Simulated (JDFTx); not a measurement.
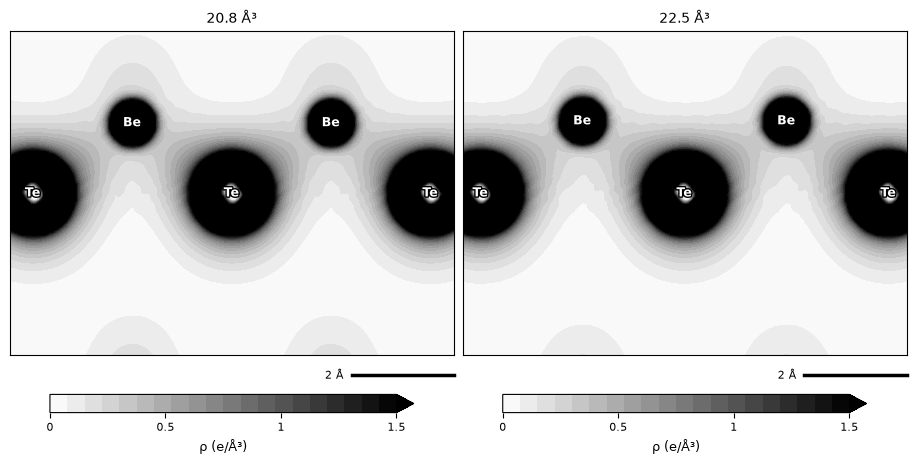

BeTe. The valence pseudo-density of cells scaled evenly to different volumes (given per atom above each panel), on the (101̄) plane of each (indices in the axes of the cell below), at one length scale and on one colour scale.

Level of theory: Kohn-Sham DFT of a periodic cell, r2SCAN, SG15-PBE-1.2 (JDFTx).

Core electrons are replaced by pseudopotentials, and the valence fields are smoothed inside the atomic spheres.

The largest cell:

```
CELL_PARAMETERS angstrom
0.00000 2.82433 2.82433
2.82433 0.00000 2.82433
2.82433 2.82433 0.00000
ATOMIC_POSITIONS crystal
Te 0.75000 0.75000 0.75000
Be 0.00000 0.00000 0.00000
```

| volume (Å³/atom) | Be–Te contact in the plane (Å) | ρ at its midpoint (e/Å³) | pressure (GPa) | gap on the mesh (eV) | 
| --- | --- | --- | --- | --- |
| 20.83 | 2.383 | 0.554 | 4.8 | 2.32 | 
| 22.10 | 2.430 | ? | ? | ? | 
| 22.53 | 2.446 | 0.507 | −0.6 | 2.50 | 

> Estimate the missing row, and compare with the calculation.

Over the known rows ln ρ falls by 1.41 per Å of Be–Te distance (the line through the two), which gives 0.519 e/Å³ at 2.430 Å; the calculation gives 0.518 e/Å³. For the pressure, a straight line in volume between the neighbouring rows gives 0.8 GPa; the calculation gives 0.6. For the gap on the mesh, a straight line in volume between the neighbouring rows gives 2.45 eV; the calculation gives 2.46.

Cost: 3 timed runs behind this (r2SCAN equation of state; inputs of 2 atoms) took 6 to 9.4 min of wall time each, on one thread of Arm Neoverse V1. Launch command: `jdftx -c 1 -i BeTe.in -o BeTe.out`. The hosts were shared with other jobs.
